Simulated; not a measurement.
YIr2: several calculations on one system

## 1. Relaxation

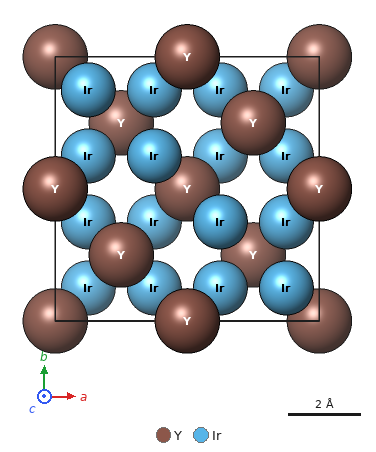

Starting structure of solid YIr$_{2}$ (set up in Fd-3m). The picture is a spheres-only view of the conventional cell (4 times the calculation's cell), seen along the c axis. Lengths and directions refer to the drawn axes.

Case: relaxed at 3 GPa.

All numbers below come from DFT PBEsol, scalar-relativistic, plane waves, PAW.

The input:
```yaml
crystal:
  lattice:
    - [0.0, 3.7114961165, 3.7114961165]
    - [3.7114961165, 0.0, 3.7114961165]
    - [3.7114961165, 3.7114961165, 0.0]
  atoms:
    - { symbol: "Y", position: [0.5, 0.5, 0.5] }
    - { symbol: "Y", position: [0.75, 0.75, 0.75] }
    - { symbol: Ir, position: [0.125, 0.125, 0.125] }
    - { symbol: Ir, position: [0.625, 0.125, 0.125] }
    - { symbol: Ir, position: [0.125, 0.125, 0.625] }
    - { symbol: Ir, position: [0.125, 0.625, 0.125] }
basis:
  ecutwfc: 420
kpoints:
  mp_grid: { grid: [8, 8, 8] }
hamiltonian:
  xc: pbesol
scf:
  occupations: { method: gaussian, width: 0.1 }
output:
  forces: true
  stress: true
  eigenvalues: true
relax:
  adjacent_minimum: "off"
  f_tol: 0.008
  max_steps: 50
  cell: { stress_tol: 0.08, p_target: 3.0 }
```

Command:
```bash
dft run input.yaml --threads 1 --pin off --max-ram 2560MiB --backend cpu --events-out ev --progress --plain --runs-dir out
```

Question: Where does the relaxation end?

Answer: Over 2 accepted moves (4 points after the start) the energy falls by 7.6 meV per atom. With the target pressure of 3 GPa, the enthalpy E + pV changes by −2.8 meV per atom. All forces vanish by symmetry, so only the cell relaxes. Pressure: 6.56 GPa at the start and 2.99 GPa at the end. The line search rejected the trial step at point 1 of the run, counted from 0. The SCF was repeated once at an unchanged geometry on a basis and grid sized afresh for the cell, which shifted the energy by 0.1 meV per atom at most. No atom moves by more than 0.005 Å relative to the cell. Cell: a = b = c 7.423 → 7.460 Å (+0.5 %). Volume +1.5 %. Near-neighbour distances that change, for instance: Y1–Y2 3.214 → 3.230 Å, Y1–Ir3 3.077 → 3.093 Å, Ir3–Ir4 2.624 → 2.638 Å. The space group stays Fd-3m (No. 227).

History of the run:

```csv
step,"E − E(0), meV/atom","pressure, GPa","volume, Å³/atom",note
0,0.00,6.56,17.042,
1,-6.75,-3.25,17.806,rejected
2,-7.78,2.82,17.312,
3,-7.54,3.00,17.299,
4,-7.61,2.99,17.299,"same geometry, new basis"
```

## 2. Relaxation

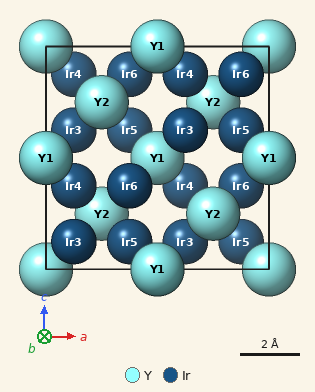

Starting structure of solid YIr2 (set up in Fd-3m). Style: spheres-only. Shown: the conventional cell (4 times the calculation's cell), along the b axis. Lengths and directions refer to the drawn axes.

Case: relaxed at -3 GPa.

Method: DFT PBEsol, scalar-relativistic, plane waves, PAW.

Input file:
```yaml
crystal:
  lattice:
    - [0.0, 3.7821891309, 3.7821891309]
    - [3.7821891309, 0.0, 3.7821891309]
    - [3.7821891309, 3.7821891309, 0.0]
  atoms:
    - { symbol: "Y", position: [0.5, 0.5, 0.5] }
    - { symbol: "Y", position: [0.75, 0.75, 0.75] }
    - { symbol: Ir, position: [0.125, 0.125, 0.125] }
    - { symbol: Ir, position: [0.625, 0.125, 0.125] }
    - { symbol: Ir, position: [0.125, 0.125, 0.625] }
    - { symbol: Ir, position: [0.125, 0.625, 0.125] }
basis:
  ecutwfc: 420
kpoints:
  mp_grid: { grid: [8, 8, 8] }
hamiltonian:
  xc: pbesol
scf:
  occupations: { method: gaussian, width: 0.1 }
output:
  forces: true
  stress: true
  eigenvalues: true
relax:
  adjacent_minimum: "off"
  f_tol: 0.008
  max_steps: 50
  cell: { stress_tol: 0.08, p_target: -3.0 }
```

Command:
```bash
dft run input.yaml --threads 1 --pin off --max-ram 2560MiB --backend cpu --events-out ev --progress --plain --runs-dir out
```

Question: Predict the outcome.

Answer: Over 2 accepted moves (4 points after the start) the energy falls by 6.9 meV per atom. With the target pressure of -3 GPa, the enthalpy E + pV changes by −2.2 meV per atom. All forces vanish by symmetry, so only the cell relaxes. The pressure goes from −5.77 to −2.99 GPa. The line search rejected the trial step at point 1 of the run, counted from 0. At 1 point the geometry stayed and the basis and grid were re-selected for the new cell (energy shift of 0.1 meV per atom at most each time). The atoms keep their places relative to the cell (all moves are under 0.005 Å). Cell: a = b = c 7.564 → 7.529 Å (−0.5 %). Volume −1.4 %. Some distances before and after: Y1–Y2 3.275 → 3.260 Å, Y1–Ir3 3.136 → 3.121 Å, Ir3–Ir4 2.674 → 2.662 Å. The space group stays Fd-3m (No. 227). Cost: 47 s on 1 thread of Arm Neoverse V1 (shared host), peak memory 0.45 GiB.

## 3. A change

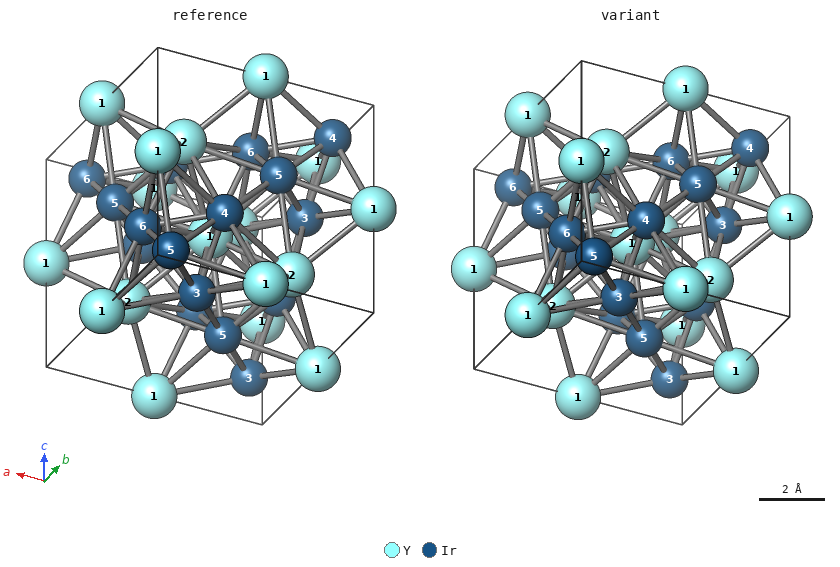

Left: solid YIr2 (set up in Fd-3m). Right: the same structure after one change, at the same scale. The picture is a ball-and-stick view of the conventional cell (4 times the calculation's cell), seen from a free direction. Lengths and directions refer to the drawn axes.

All numbers below come from DFT PBEsol, scalar-relativistic, plane waves, PAW. Settings: plane-wave cutoff 420 eV; k-point mesh 8 × 8 × 8; occupations gaussian; smearing width 0.1 eV; no spin polarisation.

The crystal is put under a hydrostatic pressure of 30 GPa. Cell and atoms are relaxed at that pressure.

> How do the computed properties respond?

The energy rises by 152 meV per atom. The pressure goes from 0.0 to 30.0 GPa. Cell: a = b = c 7.493 → 7.229 Å (−3.5 %). Volume −10.2 %. No atom moves by more than 0.005 Å relative to the cell. Near-neighbour distances before and after: Y–Y 3.245 → 3.130 Å, Ir–Y 3.106 → 2.997 Å, Ir–Ir 2.649 → 2.556 Å. The space group stays Fd-3m (No. 227).

## 4. Series

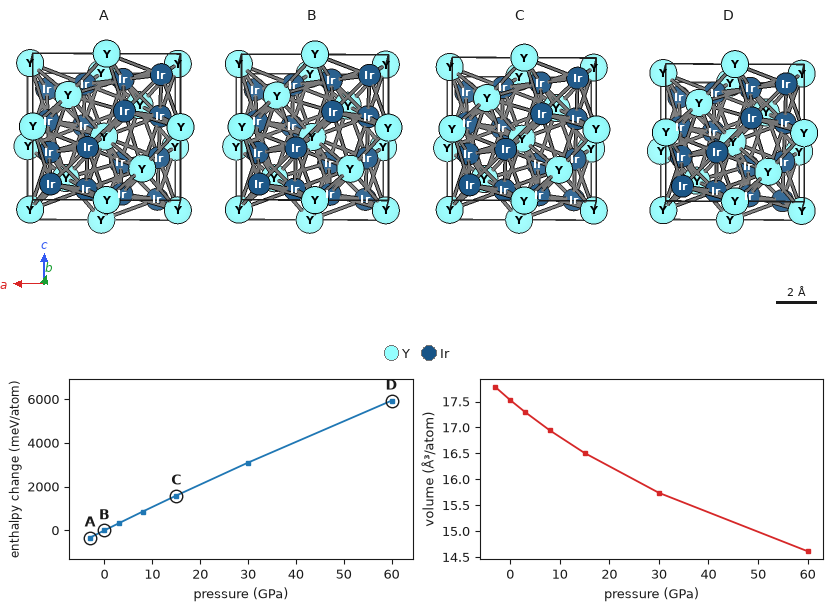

Members of a series of calculations on a crystal of YIr2 (set up in Fd-3m), marked on the first curve. The picture is a ball-and-stick view of the conventional cell (4 times the calculation's cell), seen from a free direction. Lengths and directions refer to the drawn axes.

All numbers below come from an electronic-structure code, DFT PBEsol, scalar-relativistic, plane waves, PAW. Settings: plane-wave cutoff 420 eV; occupations gaussian; smearing width 0.1 eV; no spin polarisation. The k-mesh is chosen for each cell (8×8×8, 10×10×10).

How does the crystal respond to pressure?

The structure is relaxed at several pressures. A (pressure −3.0 GPa): enthalpy change −331 meV/atom, volume 17.78 Å³ per atom. B (pressure 0.0 GPa): enthalpy change 0.0 meV/atom, volume 17.53 Å³ per atom. C (pressure 15.0 GPa): enthalpy change 1591 meV/atom, volume 16.51 Å³ per atom. D (pressure 60.0 GPa): enthalpy change 5935 meV/atom, volume 14.61 Å³ per atom. The rest compares A with D. The drawn cell changes as follows: a = b = c 7.529 → 7.052 Å (−6.3 %); the volume changes by −17.8 %. Near-neighbour distances before and after: Y–Y 3.260 → 3.054 Å, Ir–Y 3.121 → 2.924 Å, Ir–Ir 2.662 → 2.493 Å.
